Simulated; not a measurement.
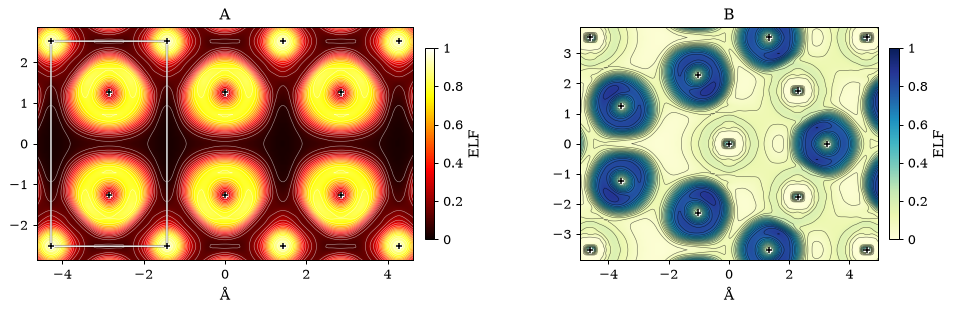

The electron localisation function of 2 systems, each on a plane through atoms (crosses mark nuclei in the plane).

All numbers below come from DFT LDA, scalar-relativistic, plane waves, PAW.

System 1: CuO, the (010) plane of the standardised cell. Space group Cccm; computed without spin polarisation.

System 2: Ga$_{2}$O$_{3}$, the (100) plane of the conventional cell. Space group Cmcm; a cell that goes back to a database of computed crystals (as listed there, or changed since), not necessarily the ambient phase.

```xyz
20
Lattice="2.7628 0.0000 0.0000 0.0000 9.1825 0.0000 0.0000 0.0000 7.0519" Properties=species:S:1:pos:R:3 pbc="T T T"
Ga    0.0000    6.8993    1.7630
Ga    1.3814    2.3080    1.7630
Ga    0.0000    2.2832    5.2889
Ga    1.3814    6.8745    5.2889
Ga    0.0000    0.0000    3.5259
Ga    1.3814    4.5913    3.5259
Ga    0.0000    0.0000    0.0000
Ga    1.3814    4.5913    0.0000
O     0.0000    5.8642    6.5297
O     1.3814    1.2729    6.5297
O     0.0000    3.3184    0.5222
O     1.3814    7.9097    0.5222
O     0.0000    3.3184    3.0037
O     1.3814    7.9097    3.0037
O     0.0000    5.8642    4.0481
O     1.3814    1.2729    4.0481
O     0.0000    8.2228    5.2889
O     1.3814    3.6315    5.2889
O     0.0000    0.9598    1.7630
O     1.3814    5.5510    1.7630
```

**Which map belongs to which system?**

Panel A is system 1, CuO: the plane holds Cu and O. Cu–O (1.90 Å): the ELF peaks at about 0.85 in the valence shell of O, 0.6 Å from its nucleus, and is about 0.25 at the midpoint; no localised pair shows between them. Panel B is system 2, Ga$_{2}$O$_{3}$: the plane holds Ga and O. Ga–O (2.01 Å): the ELF peaks at about 0.85 in the valence shell of O, 0.6 Å from its nucleus, and is about 0.30 at the midpoint.

Cost: of two timed runs behind this (LDA cell relaxation; inputs of 4 to 10 atoms), the shorter took 37 s of wall time and the longer 88 s, on 2 to 4 threads of Arm Neoverse V2 or Intel Xeon 6975P-C (Granite Rapids). Launch command of the longer: `dft run input.yaml --threads 2 --pin off --max-ram 5120MiB --backend cpu --events-out ev --progress --plain --runs-dir out`. The hosts were shared, so the times are rough. The program was a development build.
